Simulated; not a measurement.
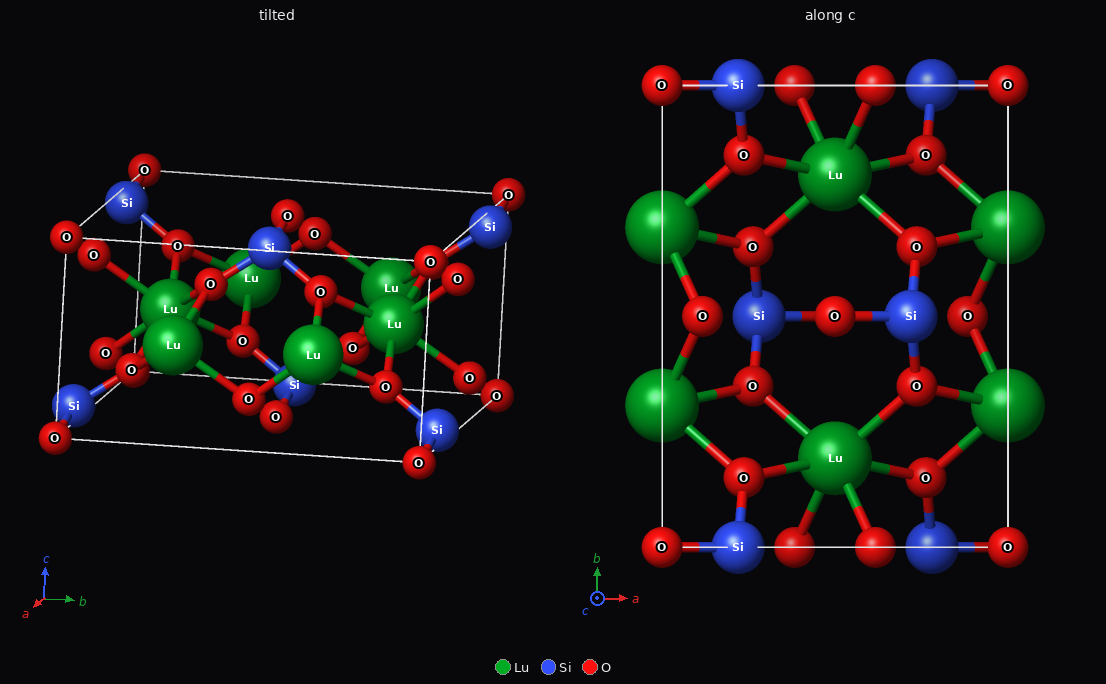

An orthographic ball-and-stick view of the structure, slightly off an axis and along the c axis. The wireframe shows the conventional unit cell. Cell: a = 6.76 Å, b = 8.83 Å, c = 4.71 Å, α = 90.00°, β = 101.99°, γ = 90.00°.

The structure is a measured structure from the Crystallography Open Database; no relaxation was done. It went into a calculation with the program.

**What can be read from this drawing?**

The formula is Lu$_{2}$Si$_{2}$O$_{7}$. It is base-centred monoclinic, space group C2/m (No. 12). In the cell are 4 Lu, 4 Si, 14 O, which makes 2 formula units. Every Lu atom has six O at about 2.2 to 2.3 Å as neighbours. Si bonds to four O in a tetrahedral arrangement at about 1.6 Å. O takes three kinds of site: 2a with two Si in a linear arrangement at about 1.6 Å; 4i with two Lu and one Si (about 2.2 Å to Lu, 1.6 Å to Si); 8j with two Lu and one Si (about 2.2 to 2.3 Å to Lu, 1.6 Å to Si). The bonds build a three-dimensional framework.

Run with an electronic-structure code, DFT, PAW plane waves, PBE and these settings: 420 eV cutoff, k-points about 0.24 Å⁻¹ apart, Fermi-Dirac smearing of 0.1 eV, no spin polarisation.

**Is it conducting or gapped at this level?**

An insulator at this level, with a gap of 4.77 eV on the k-mesh.

**What are the atomic charges by Bader's partition?**

Lu +2.21 e; Si +3.27 e; O -1.69 to -1.54 e.

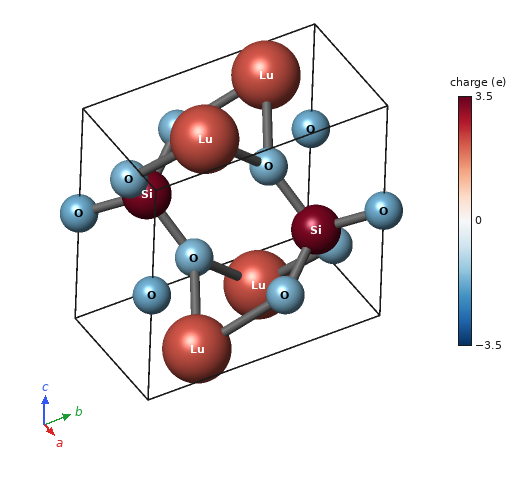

The atoms coloured by those charges. The run's cell of 11 atoms is drawn, so axes and origin can differ from the first picture.

**Has the structure come to rest?**

No. The largest force is 0.53 eV/Å, on O. The pressure is 5.8 GPa, so the cell would expand.

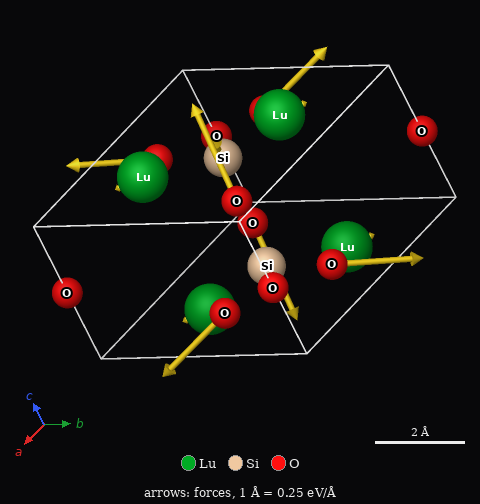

The forces as arrows. The run's cell of 11 atoms is drawn, so axes and origin can differ from the first picture.

Run time: the run behind this (11 atoms in its input) needed 95 s on one thread (processor not recorded). The program was a development build.
